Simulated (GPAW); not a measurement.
NiTe2: space group P-3m1 (No. 164), a = 3.861 Å, b = 3.861 Å, c = 5.297 Å, α = 90.00°, β = 90.00°, γ = 120.00°. Origin: an entry of the Crystallography Open Database, as set up for an electronic-structure calculation. Forms under 0.4 % of the area are left out.

Which faces does the BFDH rule predict for this crystal?

Answer. The forms computed, by share of the surface:

| form | faces | d (Å) | share of area (%) |
| --- | --- | --- | --- |
| {100} | 6 | 3.344 | 55.8 |
| {001} | 2 | 5.297 | 44.2 |

Widths along a, b and c stand as 1.00 : 1.00 : 0.55.

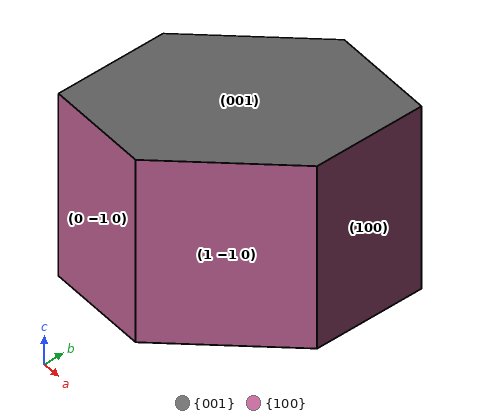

The computed shape, faces indexed. The rule is geometric and ignores bonding and growth conditions.

Run time: the PBE single point behind this (3 atoms in its input) took 2.1 min of wall time on one thread of Arm Neoverse V1. The host was shared with other jobs.
